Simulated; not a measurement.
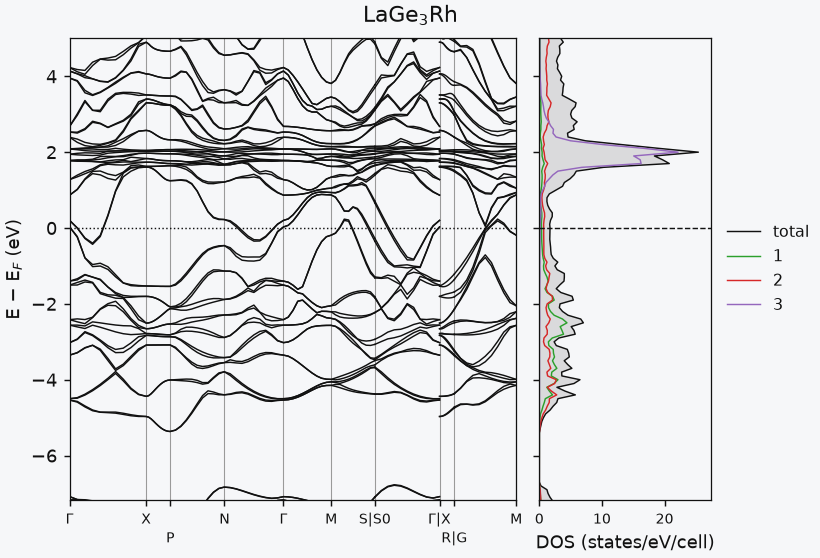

Band structure and density of states. Energies are counted from the Fermi level. The partial curves are projected on Löwdin-orthogonalised atomic shells.

Structure: LaGe$_{3}$Rh, space group I4mm (No. 107), 5 atoms in the cell, LaGe3Rh type.

DFT PBE, spin-orbit coupling, plane waves, PAW, 10×10×10 k mesh.

> Assign each number in the legend. The candidates: Ge 4p, La 4f, Rh 4d.

1 is Rh 4d; 2 is Ge 4p; 3 is La 4f.

> Metal, semiconductor or insulator?

A metal: 6 spinor bands cross the Fermi level along this path (the two partners of a degenerate pair count as two).

Timing: the run behind this (2 SCF iterations) needed 4.6 min (wall time) on 4 threads of Intel Xeon Platinum 8259CL (Skylake/Cascade Lake). Shared host; development build.
